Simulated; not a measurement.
## Energy of WN2 along a strain of the cell

System: WN2 (6 atoms in the cell).
Method: DFT PBE, scalar-relativistic, plane waves, PAW, PAW set soft_1, no spin polarisation.

The 6 runs differ only in the geometry, by a strain of the cell at fixed fractional positions. Against run 4, the strain is εzz = η. The structure derives from a Materials Project entry.

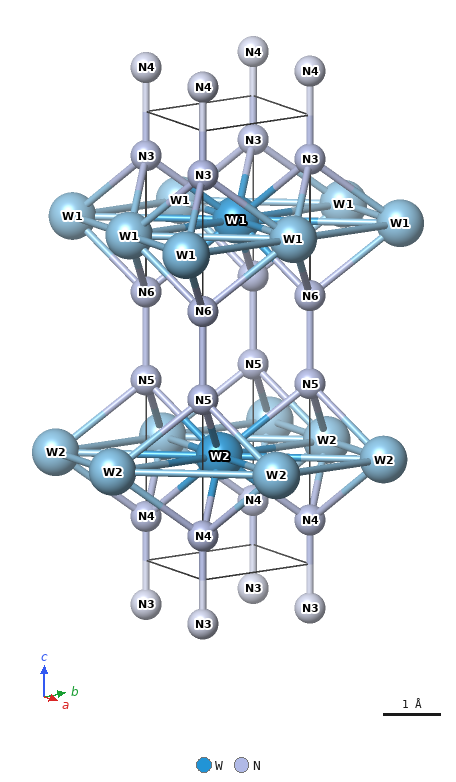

Figure 1. The structure of run 4 (ball-and-stick view of the cell of the calculation, seen slightly off an axis; neighbours outside the cell are drawn fainter; atoms are numbered from 1 in the order of the input). An atom can appear more than once, as a periodic image.

**Input of run 4**
```yaml
crystal:
  lattice:
    - [2.9311249841, 0.0, 0.0]
    - [-1.4655624921, 2.5384286979, 0.0]
    - [0.0, 0.0, 7.9672009322]
  atoms:
    - { symbol: W, position: [0.3333333333, 0.6666666667, 0.75] }
    - { symbol: W, position: [0.6666666667, 0.3333333333, 0.25] }
    - { symbol: "N", position: [0.0, 0.0, 0.9019372779] }
    - { symbol: "N", position: [0.0, 0.0, 0.0980627221] }
    - { symbol: "N", position: [0.0, 0.0, 0.4019372779] }
    - { symbol: "N", position: [0.0, 0.0, 0.5980627221] }
basis:
  ecutwfc: 520.0
kpoints:
  mp_grid: { grid: [12, 12, 4] }
hamiltonian:
  xc: pbe
  pseudopotentials: { kind: paw, paw: { folder: soft_1 } }
scf:
  occupations: { method: gaussian, width: 0.05 }
output:
  forces: true
  stress: true
  eigenvalues: true
```

Command:
```bash
dft run input.yaml --threads 2 --pin off --max-ram 4096MiB --backend cpu --events-out ev --progress --plain --runs-dir out
```

Run 5 differs from it as follows:
```diff
-    - [0.0, 0.0, 7.9672009322]
+    - [0.0, 0.0, 8.1493884645]
```

**Results, with one run withheld**

| run | strain parameter η (%) | free energy per atom, from the lowest run given (meV) | pressure (GPa) | gap on the mesh (eV) |
| --- | --- | --- | --- | --- |
| 1 | −9.1176 | 141.94 | 41.88 | 1.40 |
| 2 | −4.5539 | 14.63 | 15.94 | 1.14 |
| 3 | −2.2769 | 0.00 | 5.56 | 0.84 |
| 4 | 0.0000 | 12.31 | −3.37 | 0.58 |
| 5 | 2.2867 | ? | ? | ? |
| 6 | 4.5637 | 104.07 | −17.57 | 0.19 |

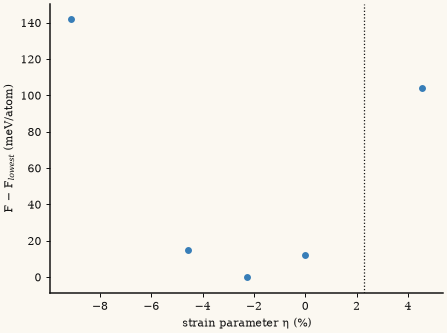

Figure 2. Free energy per atom of the runs given; the dotted line marks run 5.

Estimate the energy of run 5 from the others.

A cubic polynomial in the coordinate, fitted to the 5 runs given, misses them by at most 0.11 meV per atom. With x = η + 2.2769, it reads F = −0.10841 − 0.22778 x + 2.6308 x² − 0.054279 x³ (meV per atom). At run 5 it gives 48.48 meV per atom, and the run itself gives 48.17. The fit has its minimum at η = −2.2336 %. The gap on the mesh goes, without turning, from 1.40 eV in run 1 to 0.19 eV in run 6; run 5 has 0.36 eV. These are gaps of this functional on this mesh, which can miss the band edges; they aren't the measured gap.

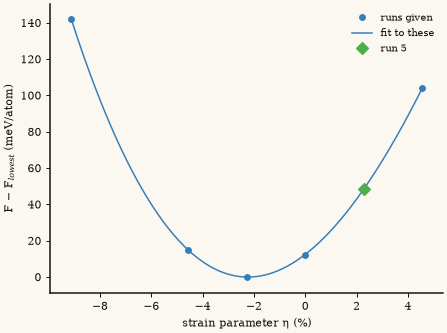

Figure 3. The fit and the withheld run.

**Output, shortened to warnings, some set-up lines, iterations and results (run 5)**
```
Basis set: ecut = 520 eV, 1651 PW (Γ), exchange–correlation on 48×48×128 points (8 copies of the dense FFT grid, shifted against one another)
Symmetry: 24 space group operations
k-points: 57 of 576
Initial density: superposition of atomic densities (chi_scale 0.1, normalization cell, long waves kept (reshape's long-wave potential 0.01 eV rms))
[...]
SCF iter   1: F=—  HF=-22310.116039 eV  |F-HF|=—  |Δ(HF+E_count)|=         —  Δρ=1.03e-1  dr2=4.62e0  ethr=3.10e-3  ⟨swp⟩=6.0  Hψ=7420  notcnv=0
SCF iter   2: F=—  HF=-22309.033291 eV  |F-HF|=—  |Δ(HF+E_count)|=    1.08e0  Δρ=4.51e-2  dr2=1.03e0  ethr=3.10e-3  ⟨swp⟩=2.0  Hψ=3196  notcnv=0  defer=92
SCF iter   3: F=—  HF=-22308.817233 eV  |F-HF|=—  |Δ(HF+E_count)|=   2.16e-1  Δρ=1.90e-2  dr2=2.24e-1  ethr=2.15e-3  ⟨swp⟩=2.3  Hψ=2602  notcnv=0  defer=92
SCF iter   4: F=—  HF=-22308.782151 eV  |F-HF|=—  |Δ(HF+E_count)|=   3.51e-2  Δρ=3.35e-3  dr2=8.01e-3  ethr=4.66e-4  ⟨swp⟩=2.0  Hψ=2632  notcnv=0  defer=92
SCF iter   5: F=—  HF=-22308.784800 eV  |F-HF|=—  |Δ(HF+E_count)|=   2.65e-3  Δρ=6.88e-4  dr2=2.64e-4  ethr=1.67e-5  ⟨swp⟩=2.0  Hψ=2518  notcnv=0  defer=92
SCF iter   6: F=—  HF=-22308.785051 eV  |F-HF|=—  |Δ(HF+E_count)|=   2.51e-4  Δρ=9.86e-5  dr2=3.95e-6  ethr=5.50e-7  ⟨swp⟩=2.0  Hψ=2530  notcnv=0  defer=92
SCF iter   7: F=—  HF=-22308.785033 eV  |F-HF|=—  |Δ(HF+E_count)|=   1.76e-5  Δρ=1.66e-5  dr2=8.47e-8  ethr=2.08e-10  ⟨swp⟩=8.8  Hψ=9130  notcnv=0
SCF iter   8: F=-22308.785034 eV  HF=-22308.785034 eV  |F-HF|=2.07e-9  |Δ(HF+E_count)|=   2.64e-7  Δρ=1.90e-6  dr2=1.18e-9  ethr=1.76e-10  ⟨swp⟩=2.2  Hψ=5936  notcnv=0
SCF 1 converged in 8 iterations: F = -22308.785034 eV  dr2 = 1.18e-9
SCF converged after 8 iterations
Free energy (F): -22308.785034 eV
Harris-Foulkes:  -22308.785034 eV  (|F-HF|=2.07e-9)
Internal energy: -22308.785034 eV  (E = F + TS)
E sigma→0 (E₀):  -22308.785034 eV
Fermi energy:    16.094978 eV
--- Per-component energies (eV) ---
  E_band       = -227.752756
  E_kinetic    = 1347.412959
  E_local      = -2106.035622  (includes V_loc(G=0)·N_el)
  E_nonlocal   = 88.234324
  E_hartree    = 801.877339
  E_xc         = -769.278591
  E_vxc        = -759.044407  (∫ρ·V_xc dr)
  E_paw        = -17665.060859  (= ΣΔE_a)
  E_vpaw       = -402.074941  (= ΣTr[D̂ρ^β])
  E_aug_tail   = -0.000052  (compensation charges beyond the density's cutoff)
  E_ewald      = -4005.934532
  E_smearing   = -0.000000  (= −TS)
  E_closure    = 0.000000  (closes the sum)
  Σ components = -22308.785034   (vs F -22308.785034, Δ=0.00e0)
--- Forces (eV/Å), atoms counted from 1 ---
  atom   1  W     -0.00000000     0.00000000     0.00000000
  atom   2  W      0.00000000    -0.00000000    -0.00000000
  atom   3  N      0.00000000     0.00000000     2.02355069
  atom   4  N     -0.00000000    -0.00000000    -2.02355069
  atom   5  N     -0.00000000    -0.00000000     2.02355069
  atom   6  N      0.00000000     0.00000000    -2.02355069
  max |Σ_I F_I| component: 4.44e-16 eV/Å
--- Stress (GPa, compression-positive) ---
       -0.079164      -0.000000      -0.000000
        0.000000      -0.079164      -0.000000
       -0.000000      -0.000000     -32.994188
  P = ⅓ Tr σ = -11.0508 GPa (-110.508 kbar)
```

Notes: Spin–orbit coupling is left out, which matters for W.

Time and hardware: 6 timed runs behind this (PBE single point; inputs of 6 atoms) took 7.3 to 8.1 s of wall time each (median 7.8 s), on 2 threads of Arm Neoverse N1. The hosts were shared, and the program was a development build.
